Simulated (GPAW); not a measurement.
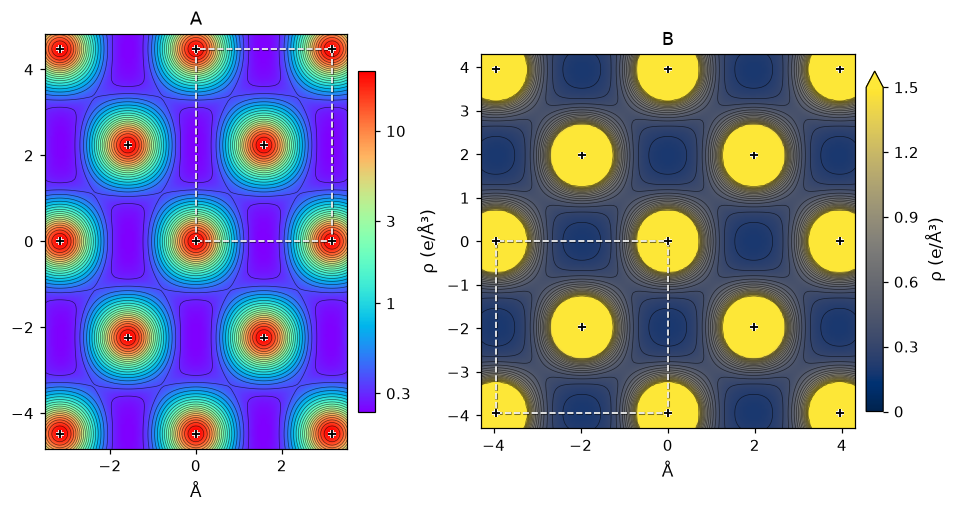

The valence pseudo-density of 2 systems, each on a plane through atoms (crosses mark nuclei in the plane).

Method: GPAW 26.7.0, Kohn-Sham DFT of a periodic cell, LDA, GPAW PAW data sets (gpaw-data 1.2.1).

System 1: Re, the (010) plane of the conventional cell. Space group Fm-3m; computed pressure about −25 GPa in this cell.

System 2: Mo, the (011̄) plane of the conventional cell. Space group Im-3m; a cell that goes back to a database of computed crystals (as listed there, or changed since), not necessarily the ambient phase; computed pressure about −15 GPa in this cell.

```yaml
crystal:
  lattice:
    - [3.16762, 0.00000, 0.00000]
    - [0.00000, 3.16762, 0.00000]
    - [0.00000, 0.00000, 3.16762]
  atoms:
    - { symbol: Mo, position: [0.00000, 0.00000, 0.00000] }
    - { symbol: Mo, position: [0.50000, 0.50000, 0.50000] }
```

Question: Match each panel to its system.

Answer: Panel A is system 2, Mo: the plane holds Mo. Mo–Mo (2.74 Å): the density is about 0.37 e/Å³ at the midpoint. Panel B is system 1, Re: the plane holds Re. Re–Re (2.79 Å): ρ is about 0.4 e/Å³ halfway.

Timing: of two timed runs behind this (LDA single point), the shorter took 10 s of wall time and the longer 11 s, on one thread of Arm Neoverse V1. The hosts were shared, so the times are rough.
